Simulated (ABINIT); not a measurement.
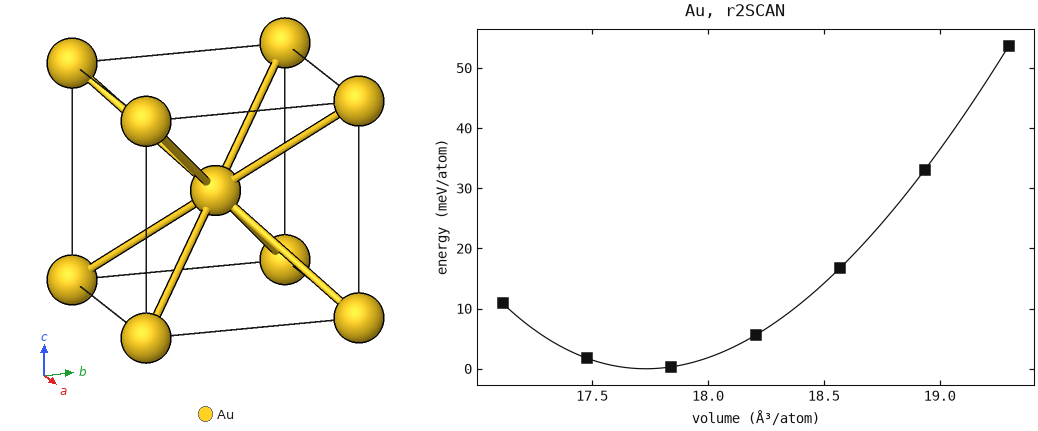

The figure shows the energy against volume for Au, space group Im-3m (No. 229). The conventional cell is drawn beside the plot.

Starting cell:
```yaml
crystal:
  lattice:
    - [-1.65727, 1.65727, 1.65727]
    - [1.65727, -1.65727, 1.65727]
    - [1.65727, 1.65727, -1.65727]
  atoms:
    - { symbol: Au, position: [0.00000, 0.00000, 0.00000] }
```

Calculation (ABINIT 10.8.3): plane-wave DFT, no spin polarisation; energies at scaled volumes of the given cell, shape and fractions fixed, counted from the fit's minimum, third-order Birch-Murnaghan fit. Level: r2SCAN.

```
         setting                      value
          k mesh                   11×11×11
     occupations                Fermi–Dirac
  smearing width                    0.05 eV
      potentials           JTH PAW PBE v2.0
     wave cutoff                   653.1 eV
program settings  ecut fine grid 1251.72 eV
```

This calculation gives: equilibrium volume 17.73 Å³/atom and bulk modulus 150 GPa.

Now the level changes from r2SCAN to PBEsol. The second calculation uses wave cutoff 544.2277 eV. How do these quantities change?

The equilibrium volume falls from 17.73 to 17.16 Å³/atom (−3.2 %) and the bulk modulus rises from 150 to 170 GPa (+13 %).

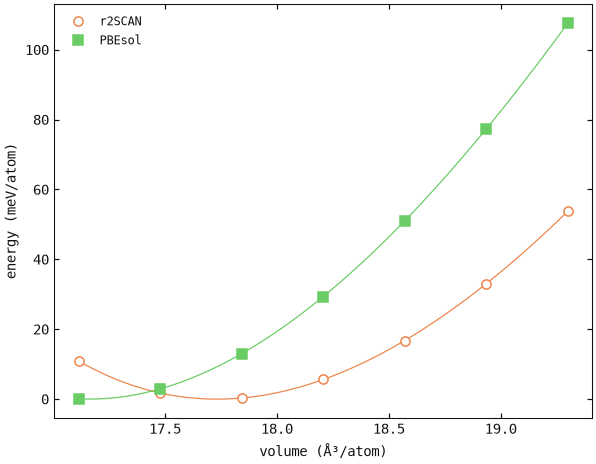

The two results together.

For r2SCAN, limits of the calculation: pressures at fixed basis lie under the slope of the energies; spin-orbit coupling left out, heavy elements.

For PBEsol, limits of the calculation: the fit and the printed pressures may not fully agree, or the minimum may lie near the end of the range; pressures at fixed basis lie under the slope of the energies; spin-orbit coupling left out, heavy elements.

V0 and the bulk modulus come from third-order Birch–Murnaghan fits.

Wall times: PBEsol equation of state, 91 s; r2SCAN equation of state, 8.3 min. They ran on one thread of Arm Neoverse V1. Launch command: `abinit run.abi > log 2>&1`. The times give a sense of scale, and aren't a controlled comparison. The hosts were shared with other jobs, which can slow a run.
